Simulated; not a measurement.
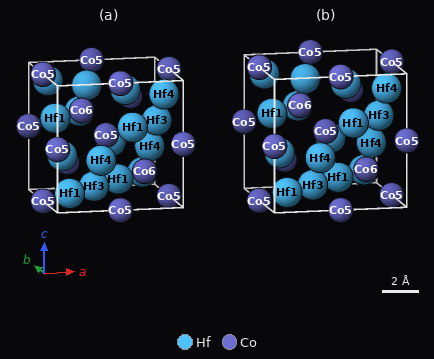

The structure of solid Hf₂Co (a generated structure, set up in Fd-3m) (coarse preliminary run) before (left) and after (right) a relaxation, at one scale.

A spheres-only model of the conventional cell (4 times the calculation's cell), seen from a free direction. Lengths and directions refer to the drawn axes.

Case: Ti → Hf on all its sites, cell and atoms relaxed.

Method: DFT PBEsol, scalar-relativistic, plane waves, PAW. Settings: plane-wave cutoff 420 eV; k-point mesh 6 × 6 × 6; occupations gaussian; smearing width 0.1 eV; collinear spin; cell and atoms relaxed; force threshold 0.05 eV/Å; at most 60 steps.

Summarise the run.

Answer. No atom moves by more than 0.005 Å relative to the cell. The drawn cell changes as follows: a = b = c 7.299 → 7.671 Å (+5.1 %); the volume changes by +16.1 %. Among the contacts that change: Co–Hf 3.026 → 3.180 Å, Hf–Hf 2.580 → 2.712 Å. The space group stays Fd-3m (No. 227). Over 2 accepted moves (3 points after the start) the energy falls by 146 meV per atom. All forces vanish by symmetry, so only the cell relaxes. The pressure goes from 19.77 to 0.42 GPa. The SCF was repeated once at an unchanged geometry on a basis and grid sized afresh for the cell, which shifted the energy by 3.2 meV per atom at most. Cost: 99 s on 1 thread of Intel(R) Xeon(R) Platinum 8488C (Sapphire Rapids), on a shared host, peak memory 0.67 GiB.
